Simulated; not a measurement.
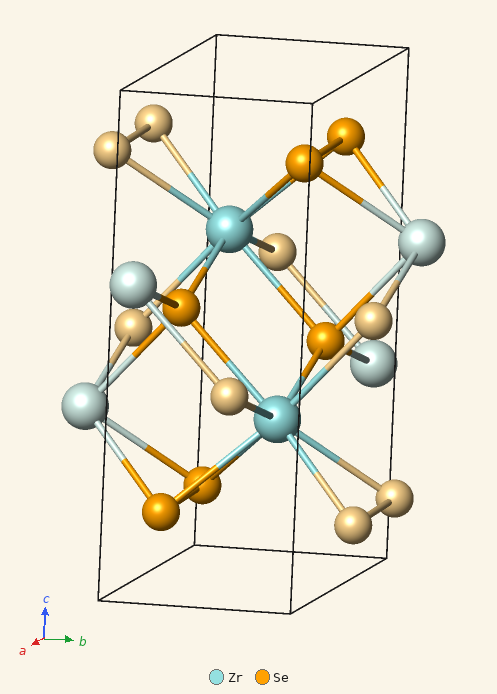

The image is a ball-and-stick drawing of a crystal, viewed slightly off an axis. The edges of the conventional unit cell are marked. Every bond is drawn to its end, so some atoms lie outside the box, in fainter colours.

ZrSe₃, space group P2_1/m (No. 11), a = 5.457 Å, b = 3.764 Å, c = 9.480 Å, α = 90.00°, β = 97.62°, γ = 90.00°. The initial geometry was a structure as deposited in the Crystallography Open Database. Earlier steps of the study may have refined or changed the cell and positions. The program was used for an electronic-structure calculation on it.

This one geometry was computed with an electronic-structure code (DFT, plane waves, PAW) at six levels of theory: PBE0, HSE06, LDA, r2SCAN, PBE and r2SCANh.

Q: Which level gives the highest pressure at this volume, and what does that say about its equilibrium volume?

A: Highest: PBE (1.7 GPa), which points to the largest equilibrium volume. Lowest, with the smallest volume: LDA (-3.6 GPa). Levels within 0.5 GPa of each other can't be told apart.

Q: How does the band gap change with the level of theory?

A: LDA: a gap of 0.31 eV, indirect; PBE: a gap of 0.39 eV, indirect; r2SCAN: a gap of 0.66 eV, indirect; HSE06: a gap of 1.09 eV, indirect; r2SCANh: a gap of 1.16 eV, indirect; PBE0: a gap of 1.76 eV, indirect.

Q: Collect the results in a table.

A:
| level | cutoff (eV) | k-mesh of the run's cell | gap (eV) | pressure (GPa) |
| --- | --- | --- | --- | --- |
| PBE0 | 420 | 4×4×2 | 1.76 | -0.1 |
| HSE06 | 420 | 4×4×2 | 1.09 | 0.0 |
| LDA | 420 | 6×8×4 | 0.31 | -3.6 |
| r2SCAN | 500 | 6×8×4 | 0.66 | 0.9 |
| PBE | 420 | 6×8×4 | 0.39 | 1.7 |
| r2SCANh | 500 | 4×4×2 | 1.16 | 0.5 |

Gaps are taken on the k-mesh or band path of each run.

Wall time of the runs with 8 atoms in the input: LDA single point, 17 s; PBE band structure, 27 s; r2SCAN single point, 36 s; HSE06 single point, 3.5 min; PBE0 single point, 3.5 min; r2SCANh single point, 4.7 min. They ran on 4 threads of Arm Neoverse V1. Launch command: `dft run input.yaml --threads 4 --pin off --max-ram 7372MiB --backend cpu --events-out ev --progress --plain --runs-dir out`. This isn't a like-for-like benchmark. The hosts were shared with other jobs. The program was a development build.
